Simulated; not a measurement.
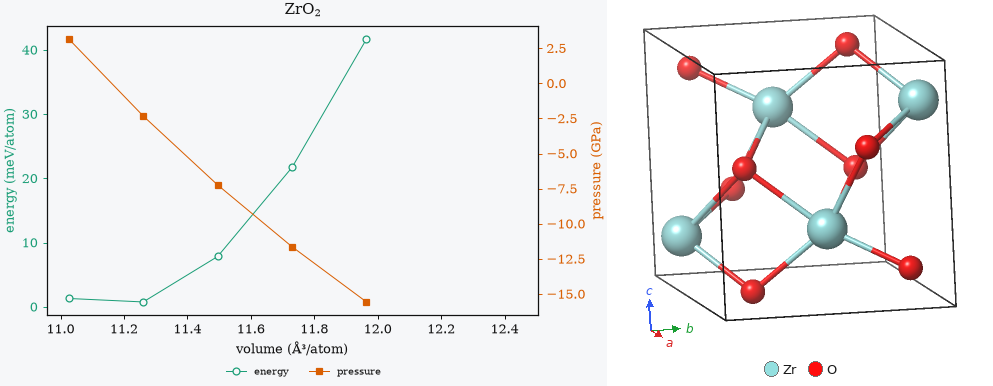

The figure shows the energy and pressure against volume for ZrO₂, space group P2_1/c (No. 14). The conventional cell is drawn beside the plot.

Structure:
```
Zr O
1.0
     5.14870    0.00000    0.00000
     0.00000    5.20230    0.00000
    -0.84776    0.00000    5.25516
Zr O
4 8
Direct
  0.27620 0.46030 0.70900
  0.72380 0.96030 0.79100
  0.72380 0.53970 0.29100
  0.27620 0.03970 0.20900
  0.06940 0.16850 0.84630
  0.93060 0.66850 0.65370
  0.93060 0.83150 0.15370
  0.06940 0.33150 0.34630
  0.44900 0.74410 0.97920
  0.55100 0.24410 0.52080
  0.55100 0.25590 0.02080
  0.44900 0.75590 0.47920
```

Computed with an electronic-structure code: plane-wave DFT, no spin polarisation; energies at scaled volumes of the given cell, shape and fractions fixed, counted from the fit's minimum, third-order Birch-Murnaghan fit. Level: RPBE with D3(BJ).

k mesh 5×5×5; occupations Fermi–Dirac; smearing width 0.05 eV; potentials built-in PAW; wave cutoff 420 eV; density cutoff 1680 eV.

The points at volume 12.20 Å³/atom and 12.43 Å³/atom are left out of the plot. What values does the calculation give there?

```json
{"volume (Å³/atom)": "12.20", "energy (meV/atom)": "67.13", "pressure (GPa)": "-19.09"}
{"volume (Å³/atom)": "12.43", "energy (meV/atom)": "97.43", "pressure (GPa)": "-22.24"}
```

Keep in mind: the functional was run on potentials made for another functional; the atomic fractions, and in a volume scan the shape, are frozen while scaling, which makes layered, chain and framework solids too stiff.

Timing: the RPBE+D3(BJ) equation of state behind this (12 atoms in its input) took 70 s on 2 threads of Arm Neoverse V2. The host was shared with other jobs. The program was a development build.
